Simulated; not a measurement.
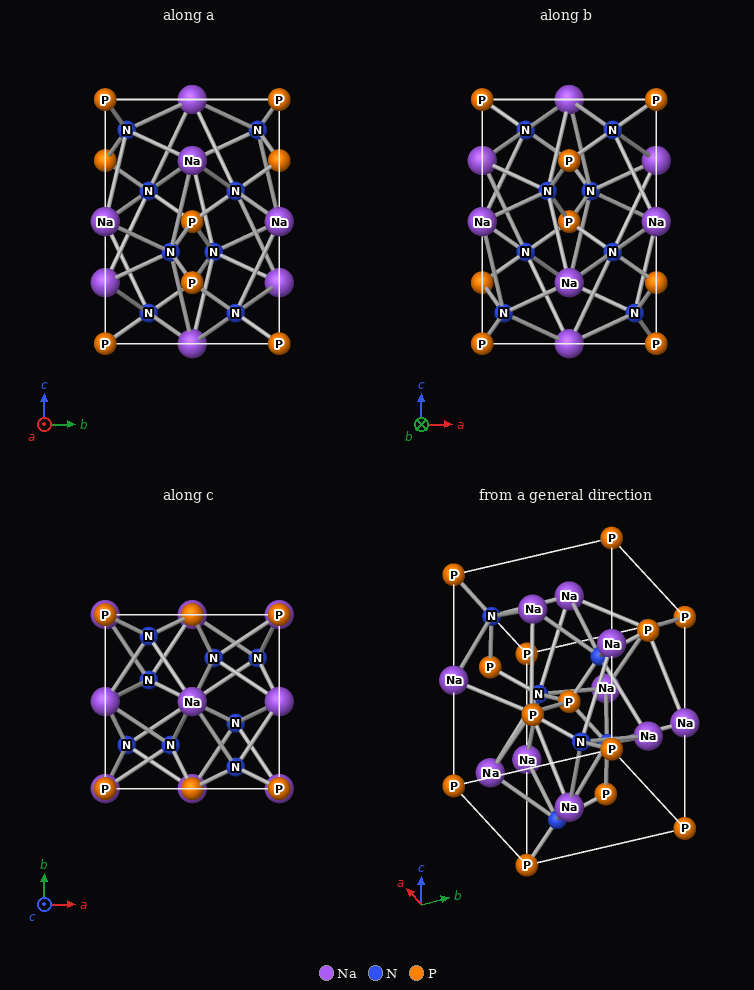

An orthographic ball-and-stick view of the structure, along the a axis, along the b axis, along the c axis and from a general direction. Lines trace the edges of the conventional unit cell.

The cell measures a = 5.04 Å, b = 5.04 Å, c = 7.07 Å, α = 90.00°, β = 90.00°, γ = 90.00°.

**Work out the formula from the picture.**

NaPN2. The cell holds 4 Na, 4 P, 8 N, counting shared atoms by their share.

**What are the crystal system and the lattice centring?**

Body-centred tetragonal.

**Name the structure type.**

Chalcopyrite.

**Give the coordination environment of N.**

Four Na and two P in a distorted trigonal prismatic arrangement (about 2.4 to 3.0 Å to Na, 1.7 Å to P).

**Describe the bonded network.**

The bonds build a three-dimensional framework.

The picture shows a structure as deposited in the Crystallography Open Database, scaled to 104.1 % of the listed volume; the geometry isn't optimised. A calculation with the program used it as input.

At this level of theory the cell isn't at rest (stretched, at -7 GPa), so its distances can differ from those at equilibrium, the more so the softer the solid.

The run behind this (8 atoms in its input) needed 3.8 min on one thread (processor not recorded). The program was a development build.
